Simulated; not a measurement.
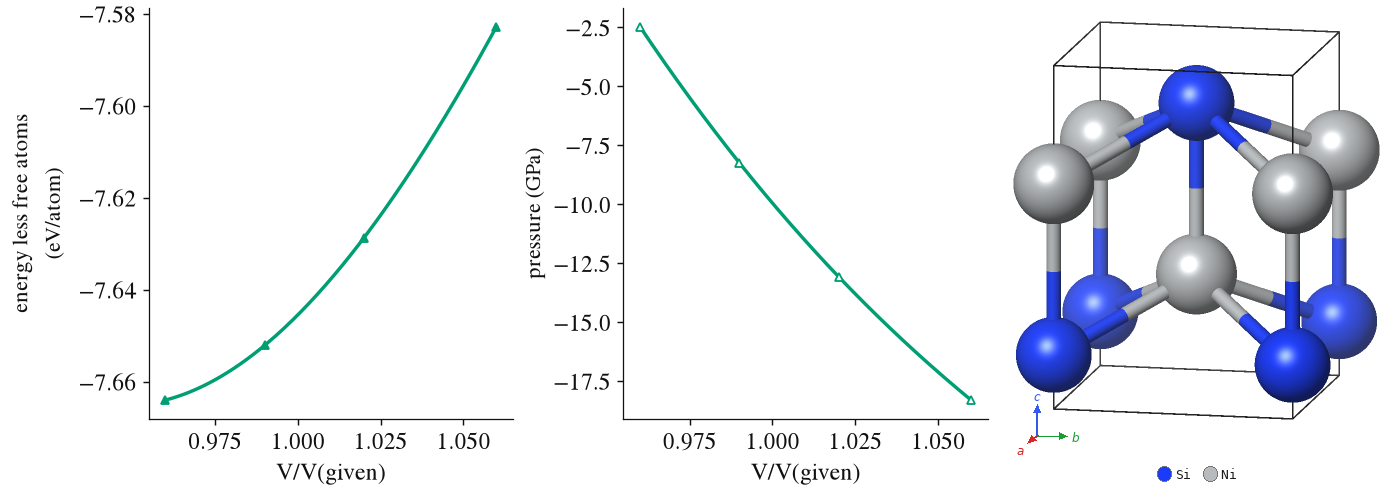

The picture above shows the energy less free atoms and pressure against V/V(given) for SiNi, space group Pmmn (No. 59). The conventional cell is drawn beside the plot.

Cell as given: a = 3.027 Å, b = 3.273 Å, c = 4.698 Å, α = 90.00°, β = 90.00°, γ = 90.00°; 4 atoms.

How it was computed, with an electronic-structure code: periodic Kohn-Sham DFT of a crystal at fixed atoms, scaled to the stated factor times the given cell; pressure positive in compression, energy less spherical unpolarised free atoms. Level: LDA, collinear spin. The state reached is without moments.

- method: all-electron LAPW
- relativity: scalar
- k mesh: 11×10×7
- occupations: Fermi–Dirac
- smearing width: 0.05 eV
- basis error target: 1 (meV/atom)
- nucleus: Gaussian

V(given) is 11.64 Å³/atom.

**Read off the course of the energy less free atoms.**

It rises from −7.6640 eV/atom at V/V(given) 0.96 to −7.5828 eV/atom at 1.06.

**Read off the course of the pressure.**

It falls from −2.5 GPa at V/V(given) 0.96 to −18.3 GPa at 1.06.

Note: the volumes run don't bracket the minimum of the energy, so any equilibrium value is extrapolated; the moment on Ni can depend on the start; the atomic fractions, and in a volume scan the shape, are frozen while scaling, which makes layered, chain and framework solids too stiff.

Run times: 4 timed runs behind this (inputs of 4 atoms) took 3.6 to 3.9 min of wall time each, on one thread of Arm Neoverse V1. Launch command: `dft run input.yaml --threads 1 --pin off --max-ram 6144MiB --backend cpu --events-out ev --progress --plain --runs-dir out`. The hosts were shared, and the program was a development build.
